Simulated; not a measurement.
```
CELL_PARAMETERS angstrom
4.15317 4.15317 0.00000
4.15317 -4.15317 0.00000
0.00000 0.00000 -10.13459
ATOMIC_POSITIONS crystal
Eu 0.51150 0.49972 0.01384
Eu 0.50629 0.99296 0.48955
Eu 0.99952 0.98772 0.01383
Eu 0.99983 0.49944 0.50741
Si 0.97208 0.52705 0.89215
Si 0.00859 0.99588 0.38770
Si 0.52277 0.97637 0.89016
Si 0.50332 0.49062 0.38771
Si 0.99112 0.50817 0.12501
Si 0.98879 0.01035 0.61740
Si 0.49950 0.99978 0.12082
Si 0.48899 0.51055 0.61742
Zn 0.25491 0.74258 0.25597
Zn 0.30361 0.19570 0.71836
Zn 0.75669 0.24437 0.25597
Zn 0.74701 0.75236 0.74175
Zn 0.24493 0.25427 0.25336
Zn 0.24053 0.75574 0.75688
Zn 0.74866 0.75053 0.25845
Zn 0.74345 0.25862 0.75688
F 0.19517 0.30407 0.90199
```

No Hubbard U on the f states and no spin–orbit coupling; spin-polarised.

These are results of an electronic-structure code, DFT PBEsol, scalar-relativistic, plane waves, PAW, not measurements.

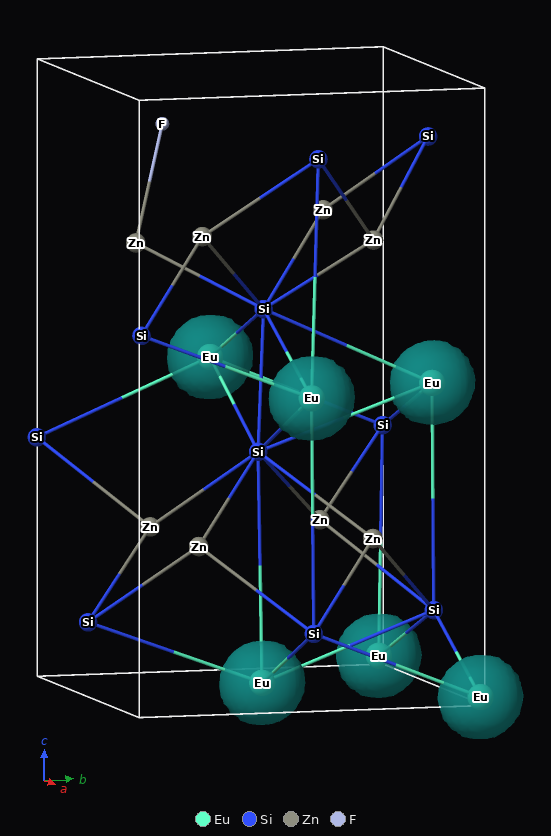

Eu₄Zn₈Si₈F (cell with a defect). Isosurfaces of the spin density at +1 (teal) and −1 e/Å³ (pink), seen slightly off an axis. Sticks mark near contacts.

**Describe the spin distribution.**

The spin density sits on Eu: +6.7 μB (×2) and +6.5 μB (×2) in one cell of 21 atoms: parallel moments (a ferromagnetic arrangement) in this solution. The cell of the calculation (21 atoms) carries 27.9 μB of net spin moment. Only one sign reaches the isovalue.

Time and hardware: the PBEsol relaxation behind this (21 atoms in its input) took 11 min on 8 threads of Arm Neoverse V2, with a peak memory of 2.7 GiB. Launch command: `dft run input.yaml --threads 8 --pin off --max-ram 14336MiB --backend cpu --events-out ev --progress --plain --runs-dir out`. The host was shared, so the time is rough. The program was a development build.
